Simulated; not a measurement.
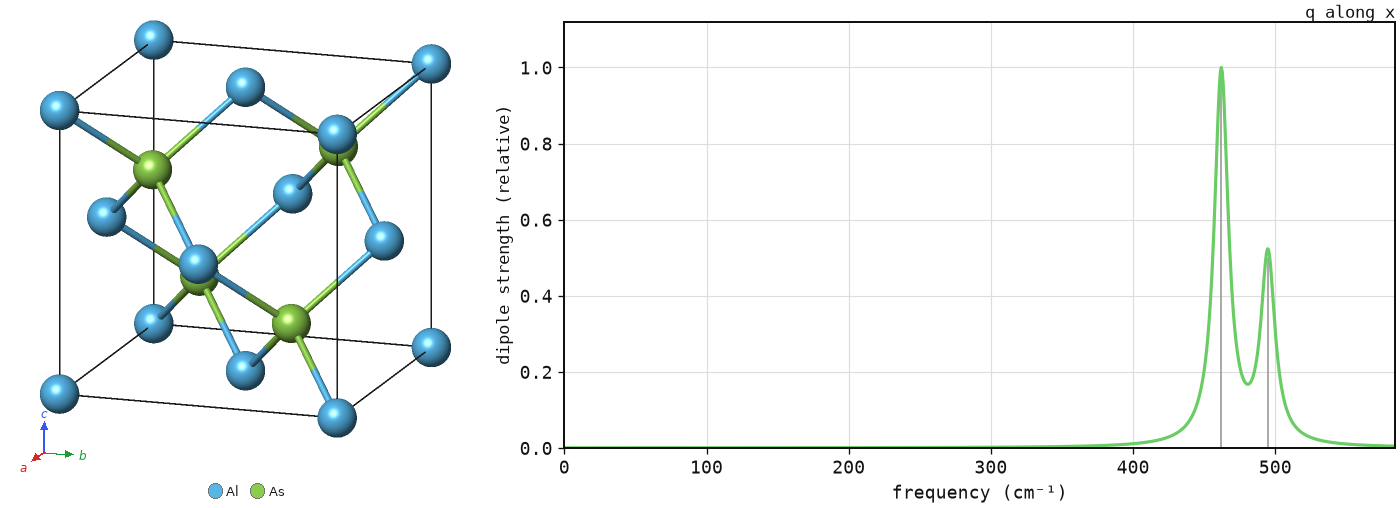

The figure shows the polar optical modes, transverse and longitudinal, approaching the zone centre along x for AlAs, space group F-43m (No. 216). Lines are broadened by Lorentzians of 12 cm⁻¹ full width; the spectrum is scaled to its strongest line. The conventional cell is drawn beside the plot.

Starting cell:
```cif
data_structure
_symmetry_space_group_name_H-M 'P 1'
_symmetry_Int_Tables_number 1
_cell_length_a 3.7153
_cell_length_b 3.7153
_cell_length_c 3.7153
_cell_angle_alpha 60.000
_cell_angle_beta 60.000
_cell_angle_gamma 60.000
_cell_volume 36.26
loop_
_atom_site_label
_atom_site_type_symbol
_atom_site_fract_x
_atom_site_fract_y
_atom_site_fract_z
_atom_site_occupancy
Al1 Al 0.00000 0.00000 0.00000 1
As1 As 0.75000 0.75000 0.75000 1
```

Calculation: optical phonons of an insulator on the approach to the zone centre along x, y and z with the field of polar modes, imaginary frequencies are negative; plane waves with PAW datasets. Level: PBE, no spin polarisation.

```
    setting     value
wave cutoff    420 eV
     k mesh  10×10×10
occupations     fixed
   pressure    30 GPa
```

### Which of the stronger lines are transverse and which longitudinal?

The transverse (TO, twofold) lines lie at 462.0 and the longitudinal (LO) ones at 494.8 cm⁻¹, the same along x, y and z by the cubic symmetry.

Note: gap may have closed between mesh points.

The computed values:

| at | frequency (cm⁻¹) | degeneracy | dipole strength ((D/Å)²/amu) |
| --- | --- | --- | --- |
| x | 462.0 | 2 | 9.32 |
| x | 494.8 | 1 | 4.66 |

The PBE phonon run behind this needed 64 s of wall time on one thread of Arm Neoverse V2, with a peak memory of 0.59 GiB. Launch command: `dft run input.yaml --threads 1 --pin off --max-ram 3072MiB --backend cpu --events-out ev --progress --plain --runs-dir out`. The host was shared, so the time is rough. The program was a development build.
